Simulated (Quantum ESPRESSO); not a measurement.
# Ba (Fm-3m) in Quantum ESPRESSO: notebook

One crystal, Ba, is run at these levels: rev-vdW-DF2, PBEsol, PBE; tasks: phonons, Wannier functions.

Everything below comes from runs of Quantum ESPRESSO 7.5. Logs are shortened: lines on timing, memory, paths and dates and some standing lists are left out, and cuts for length are marked.

## Step 1: The structure

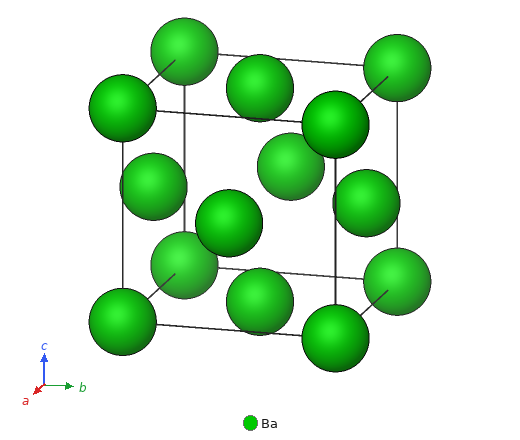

The structure, seen slightly off an axis (barium green).

This isn't the form of Ba at room conditions, which is bcc.

## Step 2: Phonons, rev-vdW-DF2

pw.in reads:

```
&CONTROL
  calculation = 'scf'
  prefix = 'pwscf'
  outdir = './tmp'
  pseudo_dir = './pseudo'
  tprnfor = .true.
  tstress = .true.
  disk_io = 'low'
/
&SYSTEM
  ibrav = 0
  nat = 1
  ntyp = 1
  ecutwfc = 44
  nbnd = 10
  input_dft = 'vdw-df2-b86r'
  occupations = 'smearing'
  smearing = 'mp'
  degauss = 0.00999582
/
&ELECTRONS
  conv_thr = 2d-10
  electron_maxstep = 120
  mixing_beta = 0.5
/
ATOMIC_SPECIES
Ba   137.3270 Ba.upf
CELL_PARAMETERS angstrom
   0.0000000000    3.2326650028    3.2326650028
   3.2326650028    0.0000000000    3.2326650028
   3.2326650028    3.2326650028    0.0000000000
ATOMIC_POSITIONS angstrom
Ba     0.0000000000    0.0000000000    0.0000000000
K_POINTS automatic
8 8 8 1 1 1
```

scf2.in reads:

```
&CONTROL
  calculation = 'scf'
  prefix = 'pwscf'
  outdir = './tmp'
  pseudo_dir = './pseudo'
  tprnfor = .true.
  tstress = .true.
  disk_io = 'low'
/
&SYSTEM
  ibrav = 0
  nat = 1
  ntyp = 1
  ecutwfc = 44
  nbnd = 10
  input_dft = 'vdw-df2-b86r'
  occupations = 'smearing'
  smearing = 'mp'
  degauss = 0.00999582
/
&ELECTRONS
  conv_thr = 1d-13
  electron_maxstep = 120
  mixing_beta = 0.5
  startingpot = 'file'
  startingwfc = 'file'
/
ATOMIC_SPECIES
Ba   137.3270 Ba.upf
CELL_PARAMETERS angstrom
   0.0000000000    3.2326650028    3.2326650028
   3.2326650028    0.0000000000    3.2326650028
   3.2326650028    3.2326650028    0.0000000000
ATOMIC_POSITIONS angstrom
Ba     0.0000000000    0.0000000000    0.0000000000
K_POINTS automatic
8 8 8 1 1 1
```

ph.in reads:

```
phonons of Ba
&INPUTPH
  prefix = 'pwscf'
  outdir = './tmp'
  tr2_ph = 1d-16
  fildyn = 'dyn'
  niter_ph = 60
  alpha_mix(1) = 0.4
/
0.5303300859 0.5303300859 -0.0000000000
```

Potentials or basis: PseudoDojo 0.4.1 SR PBE standard.

Launch:

```sh
$ OMP_NUM_THREADS=1 pw.x -in pw.in > pw.out
$ OMP_NUM_THREADS=1 pw.x -in scf2.in > scf2.out
$ OMP_NUM_THREADS=1 ph.x -in ph.in > ph.out
```

pw.out:

```text
This program is part of the open-source Quantum ESPRESSO suite
     for quantum simulation of materials; please cite
         "P. Giannozzi et al., J. Phys.:Condens. Matter 21 395502 (2009);
         "P. Giannozzi et al., J. Phys.:Condens. Matter 29 465901 (2017);
         "P. Giannozzi et al., J. Chem. Phys. 152 154105 (2020);
     in publications or presentations arising from this work. More details at

     IMPORTANT: XC functional enforced from input :
     Exchange-correlation= VDW-DF2-B86R
                           (   1   4  26   0   2   0   0)
     Any further DFT definition will be discarded
     Please, verify this is what you really want

     Message from routine setup:
     using ibrav=0 with symmetry is DISCOURAGED, use correct ibrav instead

     G-vector sticks info
     --------------------
     sticks:   dense  smooth     PW     G-vecs:    dense   smooth      PW
     Sum         913     913    283                18053    18053    3119

     Using Slab Decomposition

     bravais-lattice index     =            0
     lattice parameter (alat)  =       8.6392  a.u.
     unit-cell volume          =     455.9411 (a.u.)^3
     number of atoms/cell      =            1
     number of atomic types    =            1
     number of electrons       =        10.00
     number of Kohn-Sham states=           10
     kinetic-energy cutoff     =      44.0000  Ry
     charge density cutoff     =     176.0000  Ry
     scf convergence threshold =      2.0E-10
     mixing beta               =       0.5000
     number of iterations used =            8  plain     mixing
     Exchange-correlation= VDW-DF2-B86R
                           (   1   4  26   0   2   0   0)

     celldm(1)=   8.639221  celldm(2)=   0.000000  celldm(3)=   0.000000
     celldm(4)=   0.000000  celldm(5)=   0.000000  celldm(6)=   0.000000

     crystal axes: (cart. coord. in units of alat)
               a(1) = (   0.000000   0.707107   0.707107 )
               a(2) = (   0.707107   0.000000   0.707107 )
               a(3) = (   0.707107   0.707107   0.000000 )

     reciprocal axes: (cart. coord. in units 2 pi/alat)
               b(1) = ( -0.707107  0.707107  0.707107 )
               b(2) = (  0.707107 -0.707107  0.707107 )
               b(3) = (  0.707107  0.707107 -0.707107 )

     PseudoPot. # 1 for Ba read from file:
     Ba.upf
     Pseudo is Norm-conserving + core correction, Zval = 10.0
     Generated using ONCVPSP code by D. R. Hamann
     Using radial grid of 1958 points,  6 beta functions with:
                l(1) =   0
                l(2) =   0
                l(3) =   1
                l(4) =   1
                l(5) =   2
                l(6) =   2

     atomic species   valence    mass     pseudopotential
     Ba               10.00   137.32700     Ba( 1.00)

     48 Sym. Ops., with inversion, found

   Cartesian axes

     site n.     atom                  positions (alat units)
         1        Ba     tau(   1) = (   0.0000000   0.0000000   0.0000000  )

     number of k points=    60  Methfessel-Paxton smearing, width (Ry)=  0.0100
                       cart. coord. in units 2pi/alat
        k(    1) = (   0.0441942   0.0441942   0.0441942), wk =   0.0078125
        k(    2) = (   0.1325825   0.1325825  -0.0441942), wk =   0.0234375
        k(    3) = (   0.2209709   0.2209709  -0.1325825), wk =   0.0234375
        k(    4) = (   0.3093592   0.3093592  -0.2209709), wk =   0.0234375
        k(    5) = (  -0.3093592  -0.3093592   0.3977476), wk =   0.0234375
        k(    6) = (  -0.2209709  -0.2209709   0.3093592), wk =   0.0234375
[... 52 lines left out ...]
        k(   59) = (   0.3093592   0.3093592   0.3093592), wk =   0.0078125
        k(   60) = (  -0.3093592  -0.3093592   0.9280777), wk =   0.0234375

     Dense  grid:    18053 G-vectors     FFT dimensions: (  40,  40,  40)

     Initial potential from superposition of free atoms

     starting charge       9.9834, renormalised to      10.0000

     %%%%%%%%%%%%%%%%%%%%%%%%%%%%%%%%%%%%%%%%%%%%%%%%%%%%%%%%%%%%%%%%%%%%%%%%
     %                                                                      %
     % You are using vdW-DF, which was implemented by the Thonhauser group. %
     % Please cite the following two papers that made this development      %
     % possible and the two reviews that describe the various versions:     %
     %                                                                      %
     %   T. Thonhauser et al., PRL 115, 136402 (2015).                      %
     %   T. Thonhauser et al., PRB 76, 125112 (2007).                       %
     %   K. Berland et al., Rep. Prog. Phys. 78, 066501 (2015).             %
     %   D.C. Langreth et al., J. Phys.: Condens. Matter 21, 084203 (2009). %
     %                                                                      %
     % If you are calculating stress with vdW-DF, please also cite:         %
     %                                                                      %
     %   R. Sabatini et al., J. Phys.: Condens. Matter 24, 424209 (2012).   %
     %                                                                      %
     %%%%%%%%%%%%%%%%%%%%%%%%%%%%%%%%%%%%%%%%%%%%%%%%%%%%%%%%%%%%%%%%%%%%%%%%

     %%%%%%%%%%%%%%%%%%%%%%%%%%%%%%%%%%%%%%%%%%%%%%%%%%%%%%%%%%%%%%%%%%%%%%%%
     %                                                                      %
     %  vdW-DF NEWS:                                                        %
     %                                                                      %
     %  * vdW-DF3 is now available. DOI: 10.1021/acs.jctc.0c00471           %
     %    use with input_dft = 'vdW-DF3-opt1' or 'vdW-DF3-opt2'             %
     %                                                                      %
     %  * Unscreened and range-separated hybrid vdW-DF-cx functionals       %
     %    DOI: 10.1063/1.4986522 and 10.1088/1361-648X/ac2ad2               %
     %    use with input_dft = 'vdW-DF-cx0'    and 'vdW-DF-ahcx'            %
     %  * Unscreened and range-separated hybrid vdW-DF2-b86r functionals    %
     %    DOI: 10.1063/1.4986522 and DOI: 10.1103/PhysRevX.12.041003        %
     %    use with input_dft = 'vdW-DF2-br0' and 'vdW-DF2-ahbr'             %
     %                                                                      %
     %%%%%%%%%%%%%%%%%%%%%%%%%%%%%%%%%%%%%%%%%%%%%%%%%%%%%%%%%%%%%%%%%%%%%%%%

     Starting wfcs are    5 randomized atomic wfcs +    5 random wfcs

     Self-consistent Calculation

     iteration #  1     ecut=    44.00 Ry     beta= 0.50
     Davidson diagonalization with overlap
     ethr =  1.00E-02,  avg # of iterations =  8.5

     Threshold (ethr) on eigenvalues was too large:
     Diagonalizing with lowered threshold

     Davidson diagonalization with overlap
     ethr =  8.22E-06,  avg # of iterations =  7.5

     total energy              =     -56.20801283 Ry
     estimated scf accuracy    <       0.00093007 Ry

     iteration #  2     ecut=    44.00 Ry     beta= 0.50
     Davidson diagonalization with overlap
     ethr =  9.30E-06,  avg # of iterations =  1.0

     total energy              =     -56.20808996 Ry
     estimated scf accuracy    <       0.00019984 Ry

     iteration #  3     ecut=    44.00 Ry     beta= 0.50
     Davidson diagonalization with overlap
     ethr =  2.00E-06,  avg # of iterations =  2.2

     total energy              =     -56.20810997 Ry
     estimated scf accuracy    <       0.00000911 Ry
[... 19 lines left out ...]
     total energy              =     -56.20811203 Ry
     estimated scf accuracy    <          1.3E-09 Ry

     iteration #  7     ecut=    44.00 Ry     beta= 0.50
     Davidson diagonalization with overlap
     ethr =  1.28E-11,  avg # of iterations =  3.9

     total energy              =     -56.20811203 Ry
     estimated scf accuracy    <          2.4E-09 Ry

     iteration #  8     ecut=    44.00 Ry     beta= 0.50
     Davidson diagonalization with overlap
     ethr =  1.28E-11,  avg # of iterations =  2.0

     End of self-consistent calculation

          k = 0.0442 0.0442 0.0442 (  2238 PWs)   bands (ev):

   -23.6467  -8.6550  -8.6420  -8.6420   2.6698   6.9246   7.0381   7.0381
     8.3894   8.3894

          k = 0.1326 0.1326-0.0442 (  2231 PWs)   bands (ev):

   -23.6412  -8.7219  -8.6613  -8.6471   2.9976   6.5913   7.1468   7.1858
     8.0773   8.4218

          k = 0.2210 0.2210-0.1326 (  2238 PWs)   bands (ev):

   -23.6305  -8.8543  -8.6833  -8.6642   3.6802   6.1923   7.0672   7.1980
     8.2094   8.7517

          k = 0.3094 0.3094-0.2210 (  2247 PWs)   bands (ev):

   -23.6209  -8.9693  -8.6983  -8.6831   4.3026   6.1214   6.8651   6.9864
     8.9681   9.4225
[... 103 lines left out ...]
   -23.6134  -8.9528  -8.7985  -8.7176   5.0842   5.6936   6.3573   7.4686
     9.0893   9.6919

          k = 0.2210-0.3094 0.3977 (  2253 PWs)   bands (ev):

   -23.6180  -8.9835  -8.7171  -8.6946   4.5233   6.0603   6.7032   7.0528
     9.1855   9.6764

          k =-0.6629 0.0442 0.0442 (  2248 PWs)   bands (ev):

   -23.6091  -8.9793  -8.7783  -8.7702   4.6306   5.2500   7.0804   9.2636
     9.7635   9.7704

          k =-0.5745 0.1326-0.0442 (  2245 PWs)   bands (ev):

   -23.6117  -8.9496  -8.7835  -8.7576   4.7469   5.4284   6.5955   8.5050
     9.1883   9.8540

          k =-0.4861 0.2210-0.1326 (  2254 PWs)   bands (ev):

   -23.6154  -8.9422  -8.7706  -8.7240   4.8112   5.7135   6.3348   7.6177
     9.0551   9.8098

          k =-0.4861 0.0442 0.0442 (  2250 PWs)   bands (ev):

   -23.6173  -8.9162  -8.7474  -8.7428   4.4347   5.5080   6.6101   8.3849
     8.5779   9.3185

          k =-0.3977 0.1326-0.0442 (  2249 PWs)   bands (ev):

   -23.6230  -8.8769  -8.7335  -8.7092   4.1815   5.8021   6.5935   7.8157
     8.1787   9.2633

          k =-0.3094 0.0442 0.0442 (  2241 PWs)   bands (ev):

   -23.6317  -8.7972  -8.6939  -8.6930   3.5882   6.0639   7.0758   7.5796
     7.7104   8.8213

          k = 0.1326 0.1326 0.1326 (  2238 PWs)   bands (ev):

   -23.6388  -8.7588  -8.6555  -8.6555   3.1468   6.4804   7.1837   7.1837
     8.2598   8.2598

          k = 0.2210 0.2210 0.0442 (  2239 PWs)   bands (ev):

   -23.6322  -8.8170  -8.7007  -8.6586   3.5816   6.2312   6.9923   7.4164
     7.8070   8.8357
[... 118 lines left out ...]
   -23.6124  -8.9477  -8.8097  -8.7260   5.1167   5.5956   6.3736   7.6482
     9.3721   9.4341

          k = 0.3094 0.3094 0.3094 (  2244 PWs)   bands (ev):

   -23.6195  -8.9958  -8.6877  -8.6877   4.3488   6.2146   6.9011   6.9011
     9.3816   9.3817

          k =-0.3094-0.3094 0.9281 (  2254 PWs)   bands (ev):

   -23.6167  -8.9896  -8.7295  -8.6976   4.6339   6.0307   6.6630   7.0725
     9.3220   9.7289

     the Fermi energy is     5.3600 ev

!    total energy              =     -56.20811203 Ry
     estimated scf accuracy    <          7.8E-11 Ry
     smearing contrib. (-TS)   =      -0.00003513 Ry
     internal energy E=F+TS    =     -56.20807689 Ry

     The total energy is F=E-TS. E is the sum of the following terms:
     one-electron contribution =     -14.44125084 Ry
     hartree contribution      =       9.00086680 Ry
     xc contribution           =     -13.24130943 Ry
     ewald contribution        =     -37.52638342 Ry

     convergence has been achieved in   8 iterations

     Forces acting on atoms (cartesian axes, Ry/au):

     atom    1 type  1   force =     0.00000000    0.00000000    0.00000000

     Total force =     0.000000     Total SCF correction =     0.000000

     Computing stress (Cartesian axis) and pressure

          total   stress  (Ry/bohr**3)                   (kbar)     P=       -8.71
  -0.00005919   0.00000000   0.00000000           -8.71        0.00        0.00
   0.00000000  -0.00005919   0.00000000            0.00       -8.71        0.00
   0.00000000   0.00000000  -0.00005919            0.00        0.00       -8.71

=------------------------------------------------------------------------------=
   JOB DONE.
=------------------------------------------------------------------------------=
```

It took 27 min on 1 thread of Arm Neoverse V1, shared host; peak memory 0.18 GiB.

What came out:

| Item | Value |
| --- | --- |
| Free energy | -764.7503 eV |
| Pressure | -0.9 GPa |
| Band gap on the k mesh | none (metal or under the smearing width) |
| Highest phonon frequency at the q point run | 65 cm⁻¹ |

Phonon frequencies in cm⁻¹ (negative: imaginary):
```
              q point  frequencies
(0.375, 0.375, 0.750)     48 55 65
```

Phonon modes at q = (0.375, 0.375, 0.750) in reciprocal lattice units:
```
mode  symmetry  cm⁻¹
   1       B_1    48
   2       A_1    55
   3       B_2    65
```

Caveat: the potentials were made for another functional, which shifts forces and pressure; this release of the barium file is off. Spin-orbit coupling is left out, which matters for the levels of Ba.

(Continued in part 2 of 3.)
